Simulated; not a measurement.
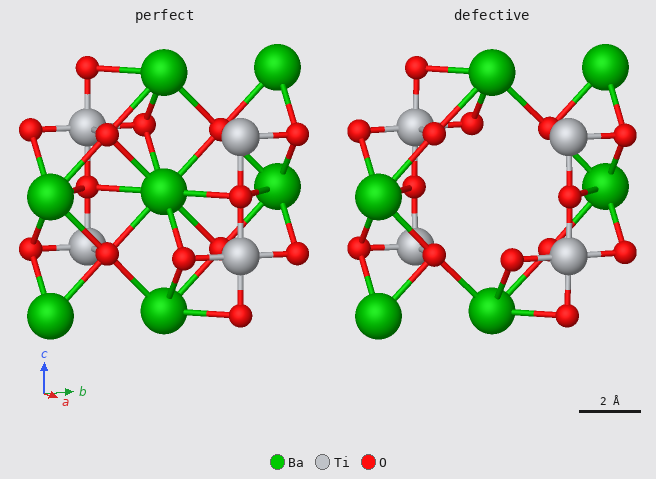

Left: perfect BaTiO₃. Right: the same region with one point defect, after relaxing the atoms in a supercell of 20 sites. Style: ball-and-stick. Shown: the atoms within 5.7 Å of one point, in a slice 3.4 Å thick across the line of sight, slightly off an axis.

These are results of DFT, PBE, plane-wave PAW, default files, scalar-relativistic, not measurements. Set-up: plane-wave cutoff 420 eV; k-point mesh 3 × 3 × 3; occupations fermi dirac; smearing width 0.01 eV; no spin polarisation. A uniform background neutralises the charged cell. The axes drawn are those of the host's conventional cell.

Question: What kind of defect was made?

Answer: A barium atom is taken out (a vacancy).

The charge state of the cell is −2.

Question: What does the relaxation do around it?

Answer: Around the empty Ba site the host had 12 O at 2.83 Å; after relaxation the nearest atoms are 12 O at 2.88 Å. Of the host's atoms, an oxygen atom moves furthest from its site, by 0.05 Å. Relaxing the atoms from the host's sites lowers the energy by 0.16 eV.

Limits of the set-up: the periodic images lie only 6.9 Å apart, so the values are limited by the cell's size; the cell is charged, on a uniform background, and energies carry no finite-size correction.

The run behind this (19 atoms in its input) took 24 s of wall time on one thread of Arm Neoverse V2, with a peak memory of 0.64 GiB. The command was `dft run input.yaml --threads 1 --pin off --max-ram 3072MiB --backend cpu --events-out ev --progress --plain --runs-dir out`. The machine was shared with other jobs. The program was a development build.
